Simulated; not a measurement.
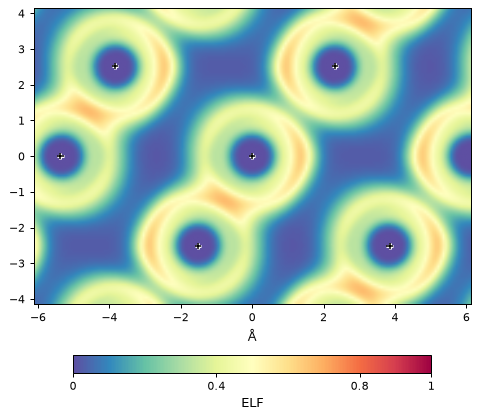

The ELF on a plane through atoms (crosses mark nuclei in the plane).

Method: DFT PBE, scalar-relativistic, plane waves, PAW.

Candidates:
A. GaN, a = 3.22 Å, b = 3.22 Å, c = 5.24 Å, α = 90.00°, β = 90.00°, γ = 120.00°. Space group P6₃mc; a generated structure, not necessarily the stable one.
B. Sb, a = 4.37 Å, b = 4.37 Å, c = 11.54 Å, α = 90.00°, β = 90.00°, γ = 120.00°. Space group R-3m.
C. Al$_{13}$In$_{3}$N$_{16}$, a = 6.42 Å, b = 6.42 Å, c = 10.36 Å, α = 90.00°, β = 90.00°, γ = 120.00°. Space group P3m1; a generated structure, not necessarily the stable one.

Question: Which system is this?

Answer: Candidate B: Sb on the (110) plane of the conventional cell, which holds Sb. Sb–Sb (2.95 Å): the ELF peaks at about 0.65 between the atoms.

Time and hardware: 3 timed runs behind this (PBE cell relaxation; inputs of 2 to 32 atoms) took 5.5 to 48 s of wall time each, on 8 to 16 threads of Arm Neoverse N1. The hosts were shared, and the program was a development build.
